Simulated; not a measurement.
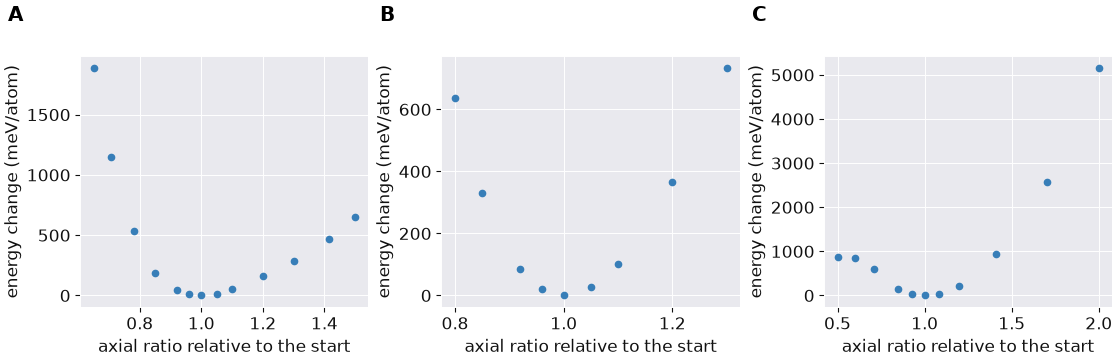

Each panel shows the energy change against relative axial ratio for one of these solids: BN, P6_3mc (No. 186), 6.0 Å³/atom, path axial; BiTe, Fm-3m (No. 225), 33.9 Å³/atom, path tetragonal; Pt, Fm-3m (No. 225), 15.0 Å³/atom, path trigonal.

Method: deformation of a crystal at fixed volume, lengths along the axis scaled against those across it, fractional coordinates fixed, by plane-wave density functional theory with PAW datasets, free energies less that of the undisturbed cell, pressure positive in compression; scalar-relativistic. Level: PBE, no spin polarisation.

Which panel belongs to which solid?

Answer. A is BiTe (energy change from 0 meV/atom to 1891 meV/atom); B is BN (energy change from 0 meV/atom to 735 meV/atom); C is Pt (energy change from 0 meV/atom to 5168 meV/atom).

For BN, limits of the calculation: the atomic fractions, and in a volume scan the shape, are frozen while scaling, which makes layered, chain and framework solids too stiff.

For BiTe, limits of the calculation: reference crystal is not relaxed.

For Pt, limits of the calculation: reference crystal is not relaxed.

Cost: 31 of the runs behind this (PBE single point) needed 2.7 to 47 s of wall time each (median 15 s), on one thread of various AMD EPYC, Arm Neoverse and Intel Xeon processors. The hosts were shared, so the times are rough. The program was a development build.
